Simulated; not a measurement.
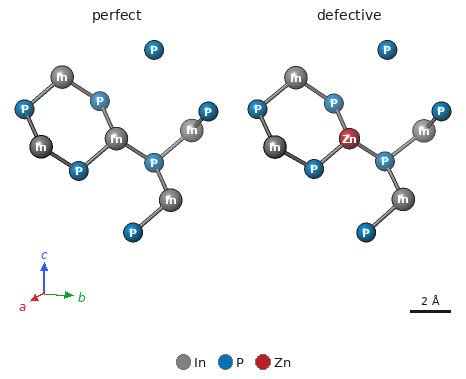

Left: perfect InP. Right: the same region with one point defect, after relaxing the atoms in a supercell of 32 sites. Style: ball-and-stick. Shown: the atoms within 5.4 Å of one point, in a slice 3.4 Å thick across the line of sight, slightly off an axis.

The calculation used DFT LDA, scalar-relativistic, plane waves, PAW. Settings: plane-wave cutoff 420 eV; k-point mesh 2 × 2 × 2; occupations gaussian; smearing width 0.01 eV; mesh shifted by (0.5, 0.5, 0.5); collinear spin. The cell is small and the k-mesh coarse, so the numbers are rough. The axes drawn are those of the host's conventional cell.

> Which defect is it?

An indium atom is replaced by zinc.

The charge state of the cell is 0.

> How does the lattice respond?

In the host the In atom has 4 P at 2.52 Å; the Zn atom ends with 4 P at 2.37 Å. Of the host's atoms, a phosphorus atom moves furthest from its site, by 0.15 Å.

Wall time of the runs with 32 atoms in the input, where recorded: LDA single point, 21 s; LDA relaxation, 6.5 min. They ran on 4 threads of Intel Xeon at 2.7 GHz. Each time covers all that its run computed. The machines were shared with other jobs. The program was a development build.
